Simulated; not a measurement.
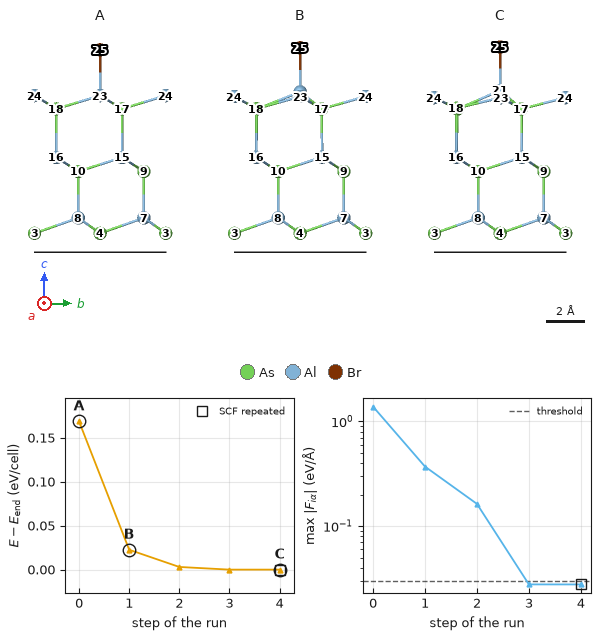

Frames of a constrained relaxation of a slab of composition Al12As12Br (cut from the F-43m phase), marked on the history of the run. Style: ball-and-stick. Shown: the cell of the calculation, outlined in the plane, without the vacuum (origin shifted), along the a axis.

Case: Br put at a top Al site. The slab is the (1 1 1) face of AlAs with Br on it. 12 atoms are held fixed.

Computed with DFT PBE+D3(BJ), scalar-relativistic, plane waves, PAW.

The input:
```yaml
crystal:
  lattice:
    - [8.0103882425, 0.0, 0.0]
    - [-4.0051941213, 6.9371997122, 0.0]
    - [0.0, 0.0, 26.3580114384]
  atoms:
    - { symbol: As, position: [0.5, 0.0, 0.3224825977] }
    - { symbol: As, position: [0.5, 0.5, 0.3224825977] }
    - { symbol: As, position: [0.0, 0.0, 0.3224825977] }
    - { symbol: As, position: [0.0, 0.5, 0.3224825977] }
    - { symbol: Al, position: [0.1666666667, 0.8333333333, 0.3534999918] }
    - { symbol: Al, position: [0.1666666667, 0.3333333333, 0.3534999918] }
    - { symbol: Al, position: [0.6666666667, 0.8333333333, 0.3534999918] }
    - { symbol: Al, position: [0.6666666667, 0.3333333333, 0.3534999918] }
    - { symbol: As, position: [0.6666666667, 0.8333333333, 0.4465521738] }
    - { symbol: As, position: [0.6666666667, 0.3333333333, 0.4465521738] }
    - { symbol: As, position: [0.1666666667, 0.8333333333, 0.4465521738] }
    - { symbol: As, position: [0.1666666667, 0.3333333333, 0.4465521738] }
    - { symbol: Al, position: [0.3333333333, 0.6666666667, 0.4746405762] }
    - { symbol: Al, position: [0.3333333333, 0.1666666667, 0.4746405762] }
    - { symbol: Al, position: [0.8333333333, 0.6666666667, 0.4746405762] }
    - { symbol: Al, position: [0.8333333333, 0.1666666667, 0.4746405762] }
    - { symbol: As, position: [0.8333333333, 0.6666666667, 0.5721628248] }
    - { symbol: As, position: [0.8333333333, 0.1666666667, 0.5721628248] }
    - { symbol: As, position: [0.3333333333, 0.6666666667, 0.5721628248] }
    - { symbol: As, position: [0.3333333333, 0.1666666667, 0.5721628248] }
    - { symbol: Al, position: [0.5, 0.5, 0.5987518789] }
    - { symbol: Al, position: [0.5, 0.0, 0.5987518789] }
    - { symbol: Al, position: [0.0, 0.5, 0.5987518789] }
    - { symbol: Al, position: [0.0, 0.0, 0.5987518789] }
    - { symbol: Br, position: [0.5, 0.5, 0.6905645714], spin: 1.0 }
basis:
  ecutwfc: 420
kpoints:
  mp_grid: { grid: [6, 6, 1] }
hamiltonian:
  xc: pbe
  dispersion: d3bj
scf:
  occupations: { method: gaussian, width: 0.05 }
output:
  forces: true
  eigenvalues: true
  populations: true
  write_density: true
  write_potential: true
  elf: true
  volumetric_format: npy
magnetization:
  spin_polarized: true
relax:
  adjacent_minimum: "off"
  f_tol: 0.03
  max_steps: 70
  constraints: [{ sites: [0, 1, 2, 3, 4, 5, 6, 7, 8, 9, 10, 11] }]
efield:
  axis: 3
  dipole_correction: true
  ramp_width: 0.04
```

Command:
```bash
dft run input.yaml --threads 4 --pin off --max-ram 10240MiB --backend cpu --events-out ev --progress --plain --runs-dir out
```

> What happens along the run?

Al21 moves most: 0.27 Å along the normal (+c). Largest moves by element: Al 0.27 Å, Br 0.15 Å, As 0.06 Å. The lattice vectors keep their values. Near-neighbour distances that change, for instance: Al21–Br25 2.420 → 2.297 Å, As17–Al21 2.416 → 2.453 Å, Al16–As18 2.570 → 2.590 Å, Al13–As19 2.570 → 2.552 Å. Bond angles that change, for instance: Al15–As17–Al21 106.9° → 115.0°, As17–Al21–As19 112.0° → 105.1°, As17–Al21–Br25 106.9° → 113.5°. After 3 accepted moves (4 points after the start) the energy has fallen by 0.169 eV per cell of the calculation. The largest force component goes from 1.4 to 0.028 eV/Å. 1 step only repeated the SCF at the same geometry. The run took 5.9 min on 4 threads of AMD EPYC 9R45 96-Core Processor (Zen 5), on a shared host, peak memory 4.9 GiB. From step 0 to 1: Al21 moves most (0.19 Å), energy −0.146 eV per cell of the calculation. From step 1 to 4: Al21 moves most (0.08 Å), energy −22.6 meV per cell of the calculation.

```json
{"step": "0", "E − E(0), meV/atom": "0.00", "largest force component, eV/Å": "1.3837", "note": ""}
{"step": "1", "E − E(0), meV/atom": "-5.84", "largest force component, eV/Å": "0.3702", "note": ""}
{"step": "2", "E − E(0), meV/atom": "-6.63", "largest force component, eV/Å": "0.1629", "note": ""}
{"step": "3", "E − E(0), meV/atom": "-6.75", "largest force component, eV/Å": "0.0277", "note": ""}
{"step": "4", "E − E(0), meV/atom": "-6.75", "largest force component, eV/Å": "0.0277", "note": "same geometry, SCF repeated"}
```

Limits of the set-up: the periodic images lie only 8.0 Å apart, so the values are limited by the cell's size.
